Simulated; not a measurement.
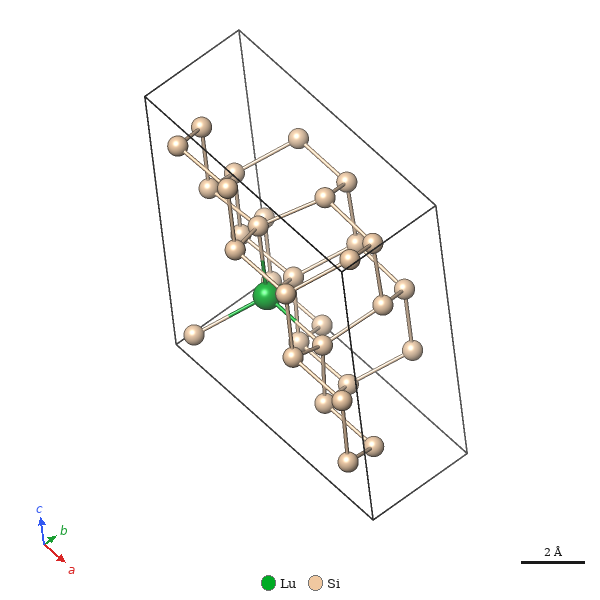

Shown here is a ball-and-stick view of the crystal, taken slightly off an axis. Thin lines show the supercell, with boundary atoms drawn in all their periodic places. The host is Si, in a cell of 32 sites, and the cell carries a charge of -1.

Question: How does this supercell depart from the perfect host?

Answer: Lutetium on a silicon site (a substitutional impurity). It is bonded to four Si in a tetrahedral arrangement at about 2.6 Å.

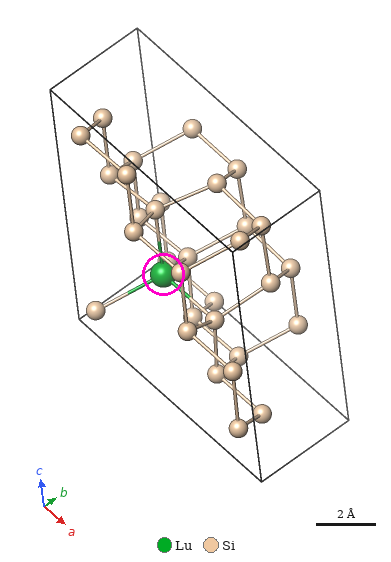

The same cell with a ring at the defect's site.

The atoms were relaxed in the host's cell with DFT PBEsol, scalar-relativistic, plane waves, PAW.

Run time: the PBEsol relaxation behind this (32 atoms in its input) needed 13 s (wall time) on 8 threads of Arm Neoverse V1, with a peak memory of 1.1 GiB. The machine was shared with other jobs. The program was a development build.
